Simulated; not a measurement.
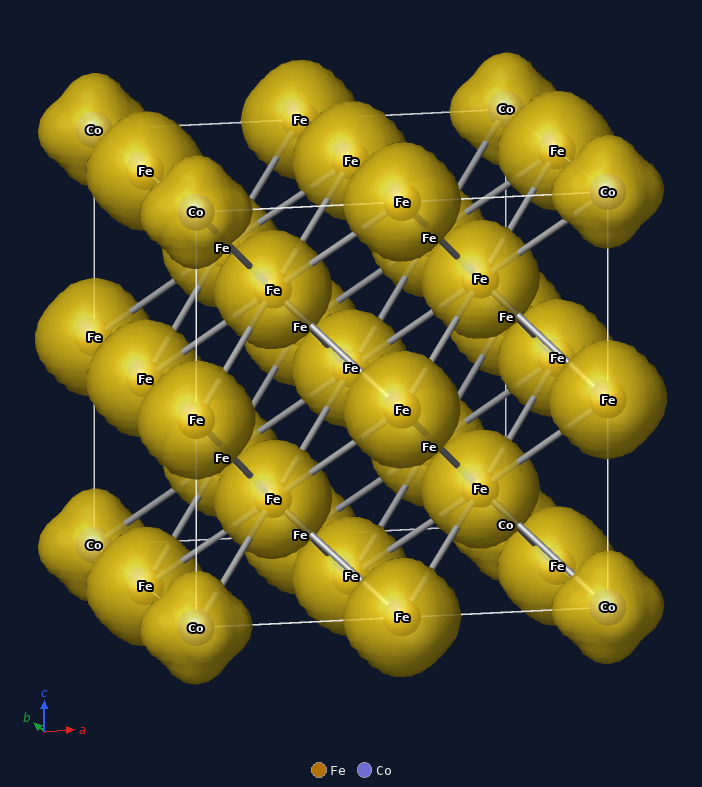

Figure 1: Fe$_{15}$Co. Isosurface of the magnetisation density (up minus down) at +0.3 e/Å³ (yellow), seen slightly off an axis. Sticks mark near contacts.

Space group Pm-3m; a structure from a database of computed crystals, not necessarily the ambient phase; changed on purpose from its base cell (volume × 0.97, shape and atoms relaxed); computed pressure about 5 GPa in this cell; spin-polarised.

The calculation used DFT r2SCAN, scalar-relativistic, plane waves, PAW.

Core electrons are frozen (PAW), and the valence fields are smoothed inside the atomic spheres.

Q: Describe the spin distribution.

A: The largest spin moments sit on Fe: +2.8 μB (×15); Co: +1.9 μB in one cell of 16 atoms: parallel main moments (a ferromagnetic arrangement) in this solution. The cell of the calculation (16 atoms) carries 40.8 μB of net spin moment.

The r2SCAN relaxation behind this (16 atoms in its input) took 2.2 min (wall time) on 4 threads of Intel Xeon 6975P-C (Granite Rapids), with a peak memory of 2.9 GiB. The host was shared, and the program was a development build.
